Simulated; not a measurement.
Consider HfGeTe.

Input

```
crystal:
  lattice:
    - [3.7599215899, 0.0, 0.0]
    - [0.0, 3.7599215899, 0.0]
    - [0.0, 0.0, 8.2703512036]
  atoms:
    - { symbol: Hf, position: [0.0, 0.5, 0.2478269643] }
    - { symbol: Hf, position: [0.5, 0.0, 0.7521730357] }
    - { symbol: Ge, position: [0.0, 0.0, 0.0] }
    - { symbol: Ge, position: [0.5, 0.5, 0.0] }
    - { symbol: Te, position: [0.0, 0.5, 0.619724794] }
    - { symbol: Te, position: [0.5, 0.0, 0.380275206] }
basis:
  ecutwfc: 420
kpoints:
  mp_grid: { grid: [10, 10, 4] }
hamiltonian:
  xc: pbesol
scf:
  occupations: { method: gaussian, width: 0.1 }
output:
  forces: true
  stress: true
  eigenvalues: true
  write_density: true
  write_potential: true
  elf: true
  volumetric_format: npy
relax:
  adjacent_minimum: "off"
  f_tol: 0.01
  max_steps: 30
  cell: { stress_tol: 0.1, fix: [volume] }
```

Launched as:

```sh
dft run input.yaml --threads 1 --pin off --max-ram 2560MiB --backend cpu --events-out ev --progress --plain --runs-dir out
```

Below, planes, directions and counts refer to the conventional cell (a = 3.76 Å, b = 3.76 Å, c = 8.27 Å, α = 90.00°, β = 90.00°, γ = 90.00°).

Space group P4/nmm; changed on purpose from its base cell (volume × 0.94, shape and atoms relaxed); computed pressure about 7 GPa in this cell.

Theory: DFT PBEsol, scalar-relativistic, plane waves, PAW.

> What will maps of the valence pseudo-density and electron localisation function show?

Hf–Ge (2.78 Å): ρ is about 0.31 e/Å³ halfway; the ELF peaks at about 0.60 in the valence shell of Ge, 1.2 Å from its nucleus, and is about 0.40 at the midpoint.
Hf–Te (3.06 Å): ρ at the midpoint is about 0.27 e/Å³; the ELF peaks at about 0.75 in the valence shell of Te, 1.3 Å from its nucleus, and is about 0.55 at the midpoint.

> Does the calculation give a band gap?

It has no gap at the Fermi level in this calculation.

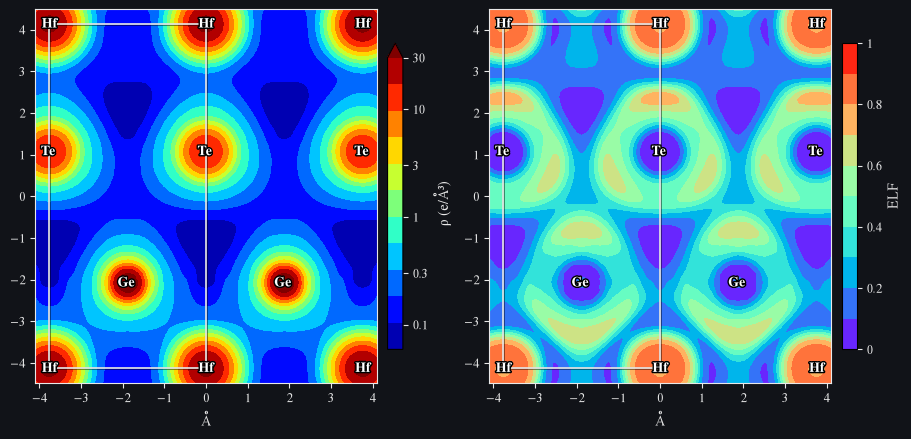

Computed valence pseudo-density and electron localisation function on the (010) plane of the conventional cell, in this order. 

Core electrons are frozen (PAW), and the valence fields are smoothed inside the atomic spheres.

Run time: a run of the PBEsol fixed-volume relaxation behind this (6 atoms in its input) took 2.7 min of wall time on one thread of Arm Neoverse V1, with a peak memory of 0.67 GiB. The host was shared with other jobs. The program was a development build.
